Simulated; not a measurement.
Consider BN.

Input file:

```
crystal:
  lattice:
    - [2.5121382667, 0.0, 0.0]
    - [-1.2560691333, 2.1755755568, 0.0]
    - [0.0, 0.0, 8.3612182313]
  atoms:
    - { symbol: B, position: [0.0, 0.0, 0.0] }
    - { symbol: B, position: [0.3333333333, 0.6666666667, 0.5] }
    - { symbol: "N", position: [0.3333333333, 0.6666666667, 0.0] }
    - { symbol: "N", position: [0.6666666667, 0.3333333333, 0.5] }
basis:
  ecutwfc: 420
kpoints:
  mp_grid: { grid: [12, 12, 4] }
hamiltonian:
  xc: pbe
scf:
  occupations: { method: gaussian, width: 0.02 }
output:
  forces: true
  stress: true
  eigenvalues: true
  write_density: true
  write_potential: true
  elf: true
  volumetric_format: npy
relax:
  adjacent_minimum: "off"
  f_tol: 0.005
  max_steps: 80
  cell: { stress_tol: 0.05 }
```

Command:

```sh
dft run input.yaml --threads 4 --pin off --max-ram 8192MiB --backend cpu --events-out ev --progress --plain --runs-dir out
```

Below, planes, directions and counts refer to the conventional cell (a = 2.51 Å, b = 2.51 Å, c = 8.36 Å, α = 90.00°, β = 90.00°, γ = 120.00°).

The fields are those of the relaxed geometry.

Space group P-6m2; a cell that goes back to a database of computed crystals (as listed there, or changed since), not necessarily the ambient phase.

Computed with an electronic-structure code, DFT PBE, scalar-relativistic, plane waves, PAW.

Predict the valence pseudo-density and electron localisation function between the atoms.

Answer. B–N (1.45 Å): the density is about 1.8 e/Å³ at the midpoint; the ELF peaks at about 0.95 between the atoms: a polar covalent bond.

Does the calculation give a band gap?

Answer. It is gapped, with a Kohn–Sham gap of 4.4 eV at the computed k-points, an upper bound to the gap of this method.

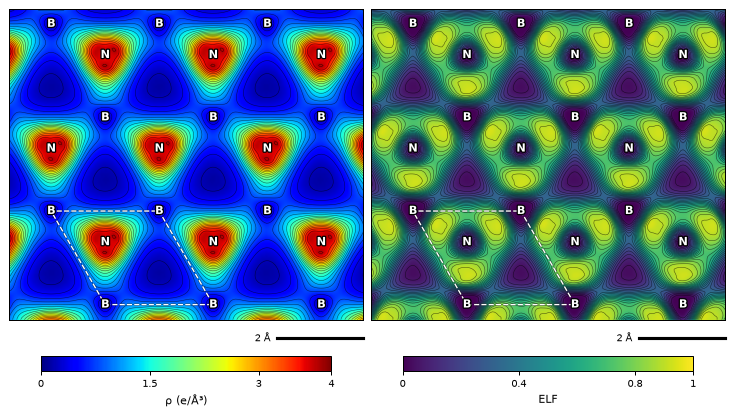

Computed valence pseudo-density and electron localisation function on the (001) plane of the conventional cell, in this order. 

Core electrons are frozen (PAW), and the valence fields are smoothed inside the atomic spheres.
